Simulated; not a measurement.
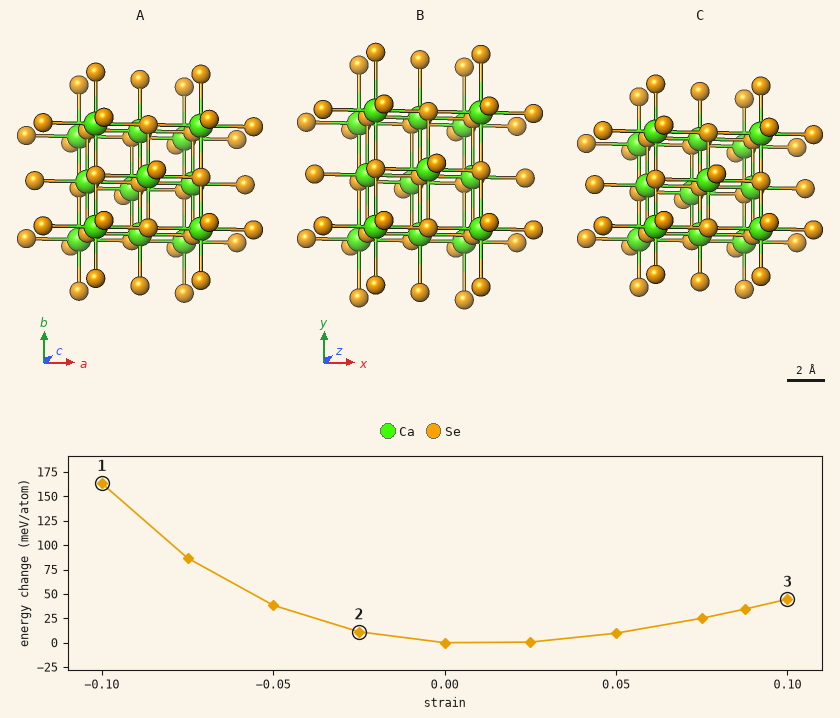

A scan of a crystal of CaSe (Fm-3m): the cell is strained along y alone, with the atoms kept at their fractional coordinates. x, y and z are the Cartesian axes of the input. The frames are shuffled; the numbered points of the plot belong to them. A ball-and-stick model of the conventional cell (4 times the calculation's cell), seen along the c axis, with a slight tilt. Lengths and directions refer to the drawn axes.

Method: DFT PBE, scalar-relativistic, plane waves, PAW. (plane-wave cutoff 420 eV; k-point mesh 8 × 8 × 8; occupations gaussian; smearing width 0.05 eV; no spin polarisation). Energies (free energies at the smearing named) are counted from the cell as listed in its source, which wasn't relaxed.

### Match the frames to the points.

Point 1 is frame C (the strain −0.10, 163.3 meV/atom); 2 is frame A (the strain −0.025, 11.2 meV/atom); 3 is frame B (the strain 0.10, 44.6 meV/atom). Of the computed points the lowest is at the strain 0.00, 0.0 meV/atom. At the ends of the scan the energy is 163.3 meV/atom (−0.10) and 44.6 meV/atom (0.10). The unrelaxed reference is under a pressure of 1.2 GPa, which tilts the curve. The distortion takes the space group from Fm-3m to I4/mmm. At the strain −0.10 the cell of the drawing goes b 5.912 → 5.321 Å.

Cost: 10 of the runs behind this (PBE single point; inputs of 2 atoms) took 2.6 to 5.5 s of wall time each (median 4.6 s), on one thread (processor not recorded). The program was a development build.
